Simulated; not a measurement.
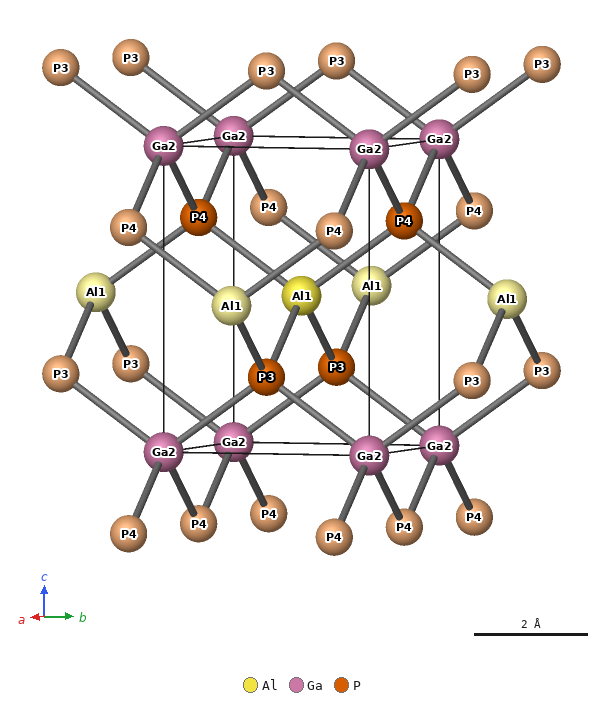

**Figure 1.** The structure as given in the input (ball-and-stick view of the cell of the calculation, seen at an oblique angle; neighbours outside the cell are drawn fainter; atoms are numbered from 1 in the order of the input).

## What a change does: band-structure calculation on AlGaP$_{2}$

System: AlGaP$_{2}$ (P-4m2, 4 atoms in the cell).
Method of run A: DFT, HSE06 with spin-orbit coupling, plane waves, PAW.

The structure derives from a Materials Project entry. The geometry comes from this level: r2SCAN. Text and figures count atoms from 1; the logs count them from 0 in places.

## Input file, run A
```yaml
crystal:
  lattice:
    - [3.8678887006, 0.0, 0.0]
    - [0.0, 3.8678887006, 0.0]
    - [0.0, 0.0, 5.4587084584]
  atoms:
    - { symbol: Al, position: [0.5, 0.5, 0.5] }
    - { symbol: Ga, position: [0.0, 0.0, 0.0] }
    - { symbol: P, position: [0.0, 0.5, 0.2501868826] }
    - { symbol: P, position: [0.5, 0.0, 0.7498131174] }
kpoints:
  mp_grid: { grid: [4, 4, 4] }
  band_path:
    path:
      - [0.0, 0.0, 0.0]
      - [0.0, 0.5, 0.0]
      - [0.5, 0.5, 0.0]
      - [0.0, 0.0, 0.5]
      - [0.0, 0.5, 0.5]
      - [0.5, 0.5, 0.5]
      - [0.463542, 0.463542, 0.0]
      - [0.0, 0.0, 0.05]
    npoints: 1
hamiltonian:
  xc: hse06
scf:
  occupations: { method: fixed }
  n_extra_bands: 10
magnetization:
  noncollinear: true
  spin_orbit: true
output:
  eigenvalues: true
```

Launched with:
```bash
dft run input.yaml --threads 2 --pin off --max-ram 2211MiB --backend cpu --events-out ev --progress --plain --runs-dir out
```

Hardware: 2 threads of Arm Neoverse N1, 16 GiB of memory available, shared host.

## Output, shortened to warnings, some set-up lines, iterations and results (run A)
```
Basis set: ecut = 420 eV, 1611 PW (Γ)
Symmetry: 8 space group operations + 8 with time reversal
k-points: 18 of 64 (time reversal used)
Initial density: superposition of atomic densities (chi_scale 0.1, normalization cell, long waves kept (reshape's long-wave potential 0.01 eV rms))
[...]
SCF iter   1: F=—  HF=-5834.324977 eV  |F-HF|=—  |Δ(HF+E_count)|=         —  Δρ=4.38e-2  dr2=1.70e0  dr2_m=0.00e0 (ungated)  ethr=1.00e-1  |M|=0.00e0 ∫|m|=0.00e0 μB  …
SCF iter   2: F=—  HF=-5834.071520 eV  |F-HF|=—  |Δ(HF+E_count)|=   2.53e-1  Δρ=2.86e-2  dr2=5.35e-1  dr2_m=0.00e0 (ungated)  ethr=6.55e-3  |M|=0.00e0 ∫|m|=0.00e0 μB  …
SCF iter   3: F=—  HF=-5833.983973 eV  |F-HF|=—  |Δ(HF+E_count)|=   8.75e-2  Δρ=7.29e-3  dr2=2.92e-2  dr2_m=0.00e0 (ungated)  ethr=1.12e-4  |M|=0.00e0 ∫|m|=0.00e0 μB  …
SCF iter   4: F=—  HF=-5833.982104 eV  |F-HF|=—  |Δ(HF+E_count)|=   1.87e-3  Δρ=1.53e-3  dr2=2.05e-3  dr2_m=0.00e0 (ungated)  ethr=1.12e-4  |M|=0.00e0 ∫|m|=0.00e0 μB  …
SCF iter   5: F=-5833.981760 eV  HF=-5833.981796 eV  |F-HF|=3.68e-5  |Δ(HF+E_count)|=   3.08e-4  Δρ=5.84e-4  dr2=2.25e-4  dr2_m=0.00e0 (ungated)  ethr=7.90e-6  |M|=0.00e0 …
[... 8 lines ...]
SCF 2 stopped early in 7 iterations: F = -5835.278382 eV  dr2 = 1.28e-6
SCF iter   1: F=—  HF=-5835.278183 eV  |F-HF|=—  |Δ(HF+E_count)|=         —  Δρ=3.51e-5  dr2=1.32e-6  dr2_m=0.00e0 (ungated)  ethr=5.56e-7  |M|=0.00e0 ∫|m|=0.00e0 μB  …
SCF iter   2: F=—  HF=-5835.278183 eV  |F-HF|=—  |Δ(HF+E_count)|=   6.49e-8  Δρ=1.25e-5  dr2=2.02e-7  dr2_m=0.00e0 (ungated)  ethr=3.41e-10  |M|=0.00e0 ∫|m|=0.00e0 μB  …
SCF iter   3: F=-5835.278184 eV  HF=-5835.278184 eV  |F-HF|=3.97e-8  |Δ(HF+E_count)|=   7.54e-7  Δρ=8.71e-6  dr2=5.70e-8  dr2_m=0.00e0 (ungated)  ethr=3.41e-10  |M|=0.00e0 …
SCF 3 converged in 3 iterations: F = -5835.278184 eV  dr2 = 5.70e-8
hybrid outer 2: dexx = +8.222e-7 eV, tail = 1.44e-7 eV, Δε = 2.22e-3 eV (about 1.85e-4 eV left of the loop's levels)
the search or the solves at the SCF's close seem to have found levels that the self-consistency loop had missed (the run counts 4). By its estimate they hold under 1e-12 electrons; where the run keeps them, the occupations were computed again with them
NSCF: frozen V_eff on 8 k-points
hybrid SCF converged: 2 outer / 10 inner (+5 warm-up), last move |dexx| = 8.22e-7 eV, tail = 1.44e-7 eV
Magnetization: |M| = 0.0000 μB,  M = (+0.0000, +0.0000, +0.0000) μB
Absolute magnetization: 0.0000 μB (∫|m|)
  site 0: m = (+0.0000, +0.0000, +0.0000) μB, |m| = 0.0000 μB  (R = 0.98 Å)
  site 1: m = (+0.0000, +0.0000, +0.0000) μB, |m| = 0.0000 μB  (R = 0.98 Å)
  site 2: m = (+0.0000, +0.0000, +0.0000) μB, |m| = 0.0000 μB  (R = 0.98 Å)
  site 3: m = (+0.0000, +0.0000, +0.0000) μB, |m| = 0.0000 μB  (R = 0.98 Å)
Free energy (F): -5835.278184 eV
Frozen-core exchange: fock
Harris-Foulkes:  -5835.278184 eV  (|F-HF|=3.97e-8)
Internal energy: -5835.278184 eV  (E = F + TS)
E sigma→0 (E₀):  -5835.278184 eV
Fermi energy:    5.561933 eV
--- Per-component energies (eV) ---
  E_band       = -107.610307
  E_kinetic    = 279.230338
  E_local      = -2590.018121  (includes V_loc(G=0)·N_el)
  E_nonlocal   = 504.130254
  E_hartree    = 1195.256863
  E_xc         = -188.561070
  E_vxc        = -169.293643  (∫ρ·V_xc dr)
  E_exx        = -68.128142  (= α·E_x^exact, valence–valence)
  E_paw        = -3574.195973  (= ΣΔE_a)
  E_vpaw       = -385.914813  (= ΣTr[D̂ρ^β])
  E_aug_tail   = -0.000108  (compensation charges beyond the density's cutoff)
  E_ewald      = -1392.908951
  E_core_change = -0.083273  (= ΣΔE_core)
  E_smearing   = -0.000000  (= −TS)
  E_closure    = -0.000000  (closes the sum)
  Σ components = -5835.278184   (vs F -5835.278184, Δ=-9.09e-13)
```

The input of run B differs as follows (lines with − go, lines with + come):
```diff
-  mp_grid: { grid: [4, 4, 4] }
+  mp_grid: { grid: [6, 6, 6] }
-  xc: hse06
+  xc: pbe
+  forces: true
+  stress: true
```

Predict how the results change.

The total energies belong to different methods, so their difference says nothing on which is more stable or more accurate. The gap on the mesh goes from 2.26 to 1.60 eV. The functional changes from HSE06 to PBE. The SCF takes 8 iterations against 15. The irreducible k-points go from 18 to 40. On the same kind of shared host run B took about 0.05 times as long.

## Output, shortened to warnings, some set-up lines, iterations and results (run B)
```
Basis set: ecut = 420 eV, 1611 PW (Γ), exchange–correlation on 54×54×80 points (8 copies of the dense FFT grid, shifted against one another)
Symmetry: 8 space group operations + 8 with time reversal
k-points: 40 of 216 (time reversal used)
Initial density: superposition of atomic densities (chi_scale 0.1, normalization cell, long waves kept (reshape's long-wave potential 0.01 eV rms))
[...]
SCF iter   1: F=—  HF=-5834.485230 eV  |F-HF|=—  |Δ(HF+E_count)|=         —  Δρ=4.46e-2  dr2=1.71e0  dr2_m=0.00e0 (ungated)  ethr=3.10e-3  |M|=0.00e0 ∫|m|=0.00e0 μB  …
SCF iter   2: F=—  HF=-5834.154022 eV  |F-HF|=—  |Δ(HF+E_count)|=   3.31e-1  Δρ=2.79e-2  dr2=5.13e-1  dr2_m=0.00e0 (ungated)  ethr=3.10e-3  |M|=0.00e0 ∫|m|=0.00e0 μB  …
SCF iter   3: F=—  HF=-5834.064010 eV  |F-HF|=—  |Δ(HF+E_count)|=   9.00e-2  Δρ=7.36e-3  dr2=3.00e-2  dr2_m=0.00e0 (ungated)  ethr=1.97e-3  |M|=0.00e0 ∫|m|=0.00e0 μB  …
SCF iter   4: F=—  HF=-5834.062909 eV  |F-HF|=—  |Δ(HF+E_count)|=   1.10e-3  Δρ=1.72e-3  dr2=4.72e-3  dr2_m=0.00e0 (ungated)  ethr=1.15e-4  |M|=0.00e0 ∫|m|=0.00e0 μB  …
SCF iter   5: F=—  HF=-5834.061628 eV  |F-HF|=—  |Δ(HF+E_count)|=   1.28e-3  Δρ=5.03e-4  dr2=1.98e-4  dr2_m=0.00e0 (ungated)  ethr=1.82e-5  |M|=0.00e0 ∫|m|=0.00e0 μB  …
SCF iter   6: F=—  HF=-5834.061642 eV  |F-HF|=—  |Δ(HF+E_count)|=   1.45e-5  Δρ=1.80e-4  dr2=2.71e-5  dr2_m=0.00e0 (ungated)  ethr=7.62e-7  |M|=0.00e0 ∫|m|=0.00e0 μB  …
SCF iter   7: F=—  HF=-5834.061647 eV  |F-HF|=—  |Δ(HF+E_count)|=   5.28e-6  Δρ=4.42e-5  dr2=1.13e-6  dr2_m=0.00e0 (ungated)  ethr=1.04e-7  |M|=0.00e0 ∫|m|=0.00e0 μB  …
SCF iter   8: F=-5834.061649 eV  HF=-5834.061649 eV  |F-HF|=5.75e-8  |Δ(HF+E_count)|=   1.20e-6  Δρ=7.72e-6  dr2=4.25e-8  dr2_m=0.00e0 (ungated)  ethr=3.85e-10  |M|=0.00e0 …
SCF 1 converged in 8 iterations: F = -5834.061649 eV  dr2 = 4.25e-8
NSCF: frozen V_eff on 8 k-points
SCF converged after 8 iterations
Magnetization: |M| = 0.0000 μB,  M = (+0.0000, +0.0000, +0.0000) μB
Absolute magnetization: 0.0000 μB (∫|m|)
  site 0: m = (+0.0000, +0.0000, +0.0000) μB, |m| = 0.0000 μB  (R = 0.98 Å)
  site 1: m = (+0.0000, +0.0000, +0.0000) μB, |m| = 0.0000 μB  (R = 0.98 Å)
  site 2: m = (+0.0000, +0.0000, +0.0000) μB, |m| = 0.0000 μB  (R = 0.98 Å)
  site 3: m = (+0.0000, +0.0000, +0.0000) μB, |m| = 0.0000 μB  (R = 0.98 Å)
Free energy (F): -5834.061649 eV
Harris-Foulkes:  -5834.061649 eV  (|F-HF|=5.75e-8)
Internal energy: -5834.061649 eV  (E = F + TS)
E sigma→0 (E₀):  -5834.061649 eV
Fermi energy:    6.013627 eV
--- Per-component energies (eV) ---
  E_band       = -62.975154
  E_kinetic    = 279.916628
  E_local      = -2586.883854  (includes V_loc(G=0)·N_el)
  E_nonlocal   = 503.764006
  E_hartree    = 1190.016834
  E_xc         = -232.166811
  E_vxc        = -208.892814  (∫ρ·V_xc dr)
  E_paw        = -3595.799394  (= ΣΔE_a)
  E_vpaw       = -430.912066  (= ΣTr[D̂ρ^β])
  E_aug_tail   = -0.000106  (compensation charges beyond the density's cutoff)
  E_ewald      = -1392.908951
  E_smearing   = -0.000000  (= −TS)
  E_closure    = 0.000000  (closes the sum)
  Σ components = -5834.061649   (vs F -5834.061649, Δ=0.00e0)
--- Forces (eV/Å), atoms counted from 1 ---
  atom   1  Al    -0.00000000     0.00000000     0.00000000
  atom   2  Ga    -0.00000000     0.00000000     0.00000000
  atom   3  P      0.00000000     0.00000000     0.06859627
  atom   4  P      0.00000000     0.00000000    -0.06859627
  max |Σ_I F_I| component: 5.90e-17 eV/Å
--- Stress (GPa, compression-positive) ---
        1.912078       0.000000      -0.000000
        0.000000       1.912078       0.000000
       -0.000000       0.000000       1.883437
  P = ⅓ Tr σ = 1.9025 GPa (19.025 kbar)
```

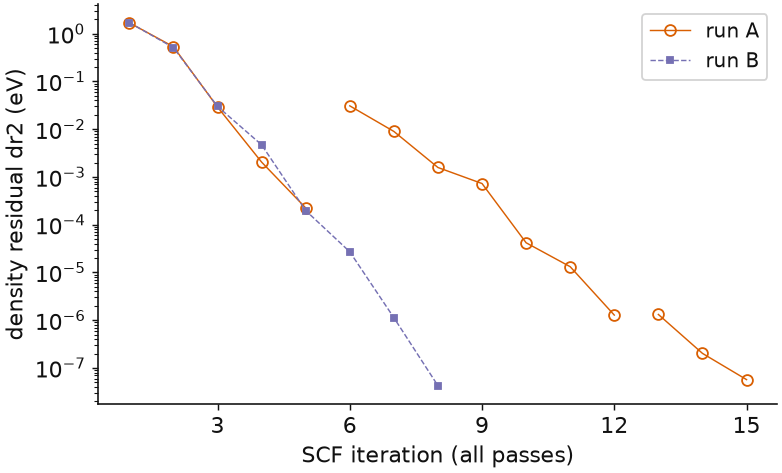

**Figure 2.** Convergence of the two runs: density residual dr2 against the SCF iteration. A break in a curve parts two SCF passes. Run A takes 15 iterations in all, and run B takes 8.

## The two runs side by side

| quantity | run A | run B |
| --- | --- | --- |
| outcome | converged | converged |
| free energy per atom (eV) | −1458.8195 | −1458.5154 |
| gap on the mesh (eV) | 2.26 | 1.60 |
| net moment of the cell (μB) | 0.00 | 0.00 |
| absolute moment of the cell (μB) | 0.00 | 0.00 |
| SCF iterations | 15 | 8 |
| irreducible k-points | 18 | 40 |
| plane waves at Γ | 1611 | 1611 |
| pressure (GPa) | – | 1.90 |
| largest force (eV/Å) | – | 0.069 |
| wall time (shared host) | 12 min | 37 s |
